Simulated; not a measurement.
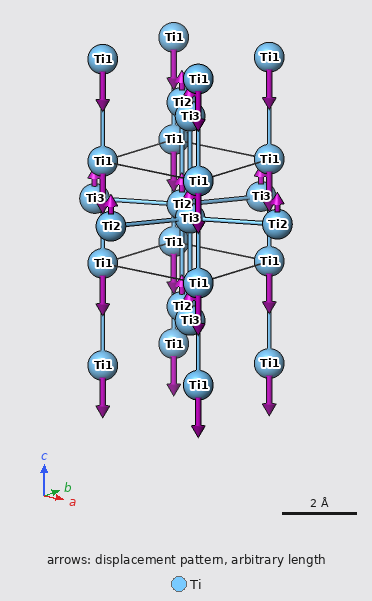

One vibrational mode of a crystal of Ti relaxed at 5 GPa at the zone centre. The purple arrows are the displacements of the atoms (eigenvector over the root of the mass), of arbitrary overall length and sign. Style: ball-and-stick. Shown: the cell of the calculation, slightly off an axis.

Level of theory: DFT PBE, scalar-relativistic, plane waves, PAW. (plane-wave cutoff 420 eV; k-point mesh 12 × 12 × 14; occupations fermi dirac; smearing width 0.15 eV; target pressure 5 GPa; no spin polarisation)

The frequencies depend somewhat on the k-mesh and the smearing.

**Describe the mode and give its frequency.**

This is the A₂u mode at 6.67 THz, the highest optical level, infrared-active by symmetry. The Ti (1a) sublattice moves against the Ti (2d) sublattice, along c. In this calculation the crystal has no gap, so free carriers would screen its infrared response.

Cost: the PBE phonon run behind this needed 96 s of wall time on one thread of Intel Xeon 6975P-C (Granite Rapids), with a peak memory of 1.6 GiB. The host was shared, and the program was a development build.
